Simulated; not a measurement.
System: Au, space group Im-3m (No. 229).

Input file:
```
crystal:
  lattice:
    - [-1.6075809737, 1.6075809737, 1.6075809737]
    - [1.6075809737, -1.6075809737, 1.6075809737]
    - [1.6075809737, 1.6075809737, -1.6075809737]
  atoms:
    - { symbol: Au, position: [0.0, 0.0, 0.0] }
basis:
  ecutwfc: 420
kpoints:
  mp_grid: { grid: [20, 20, 20] }
hamiltonian:
  xc: lda
scf:
  occupations: { method: fermi_dirac, width: 0.15 }
output:
  eigenvalues: true
phonons:
  method: dfpt
  eigenvectors: true
  qmesh: [2, 2, 2]
  temperatures: { t_max: 1000, t_step: 100 }
  qpath:
    path:
      - [[0.0, 0.0, 0.0], [0.5, -0.5, 0.5], [0.0, 0.0, 0.5], [0.0, 0.0, 0.0], [0.25, 0.25, 0.25], [0.5, -0.5, 0.5]]
      - [[0.25, 0.25, 0.25], [0.0, 0.0, 0.5]]
    npoints: 8
```

Launched with:
```bash
dft run input.yaml --threads 1 --pin off --max-ram 3072MiB --backend cpu --events-out ev --progress --plain --runs-dir out
```

Calculation: harmonic phonon frequencies at the irreducible points of a q mesh with atoms at rest in the given cell, q in fractions of the reciprocal cell vectors, no long-range term at q = 0, imaginary frequencies are negative, the first points where there are many; plane waves with PAW datasets. Level: LDA, no spin polarisation.

- wave cutoff: 420 eV
- k mesh: 20×20×20
- occupations: Fermi–Dirac
- smearing width: 0.15 eV
- pressure: 0 GPa
- phonon method: linear response
- q mesh: 2×2×2

Describe the result: the phonon frequencies at several wave vectors (in fractions of the reciprocal vectors of the given cell).

No frequency is imaginary, so the structure is stable to these displacements at the wave vectors computed. The highest mode among the wave vectors computed lies at 160.3 cm⁻¹, at (0 0 −0.5).

```tsv
at	frequency (cm⁻¹)
(0 0 0)	0.0
(0 0 0)	0.0
(0 0 0)	0.0
(0 0 -0.5)	10.9
(0 0 -0.5)	95.5
(0 0 -0.5)	160.3
(-0.5 -0.5 -0.5)	144.5
(-0.5 -0.5 -0.5)	144.5
(-0.5 -0.5 -0.5)	144.5
```

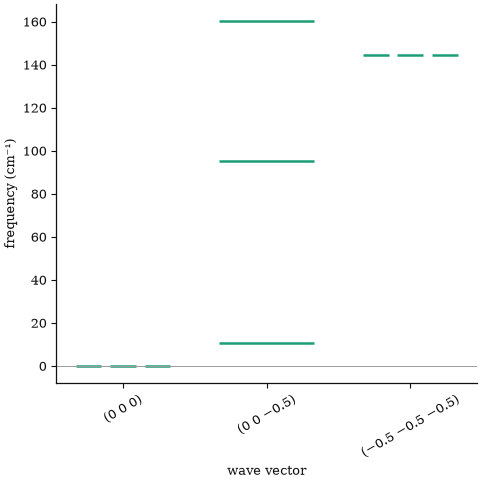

Imaginary frequencies are drawn as negative.

Caveats: metal sensitive to the k mesh.

Cost: the LDA phonon run behind this took 97 s on one thread of Arm Neoverse V1, with a peak memory of 1.3 GiB. The host was shared, so the time is rough. The program was a development build.
